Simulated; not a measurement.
Input structure:

```
Al
1.0
     4.04146    0.00000    0.00000
     0.00000    4.04146    0.00000
     0.00000    0.00000    4.04146
Al
4
Direct
  0.00000 0.00000 0.00000
  0.00000 0.50000 0.50000
  0.50000 0.00000 0.50000
  0.50000 0.50000 0.00000
```

What crystal do these data define?

The element is aluminium. Its lattice is face-centred cubic, its space group Fm-3m (No. 225). The arrangement is known as face-centred cubic (Cu type). The cell holds four atoms. About every Al there are twelve Al in a cuboctahedral arrangement at 2.86 Å. The bonds build a three-dimensional framework.

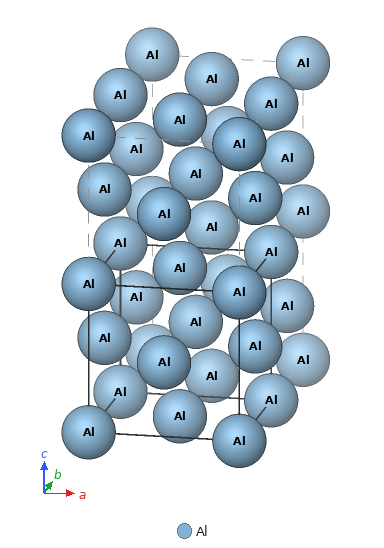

Shown here is a spheres-only view of the crystal, taken slightly off an axis. The solid box is one conventional unit cell, and 1×2×2 cells are shown.

Starting structure: a structure based on an entry of the Crystallography Open Database. Earlier steps of the study may have refined or changed the cell and positions. A calculation with the program used it as input.

Timing: the PBE single point behind this (3 atoms in its input) needed 8.4 s of wall time on 2 threads of Arm Neoverse V1, with a peak memory of 0.56 GiB. The host was shared with other jobs. The program was a development build.
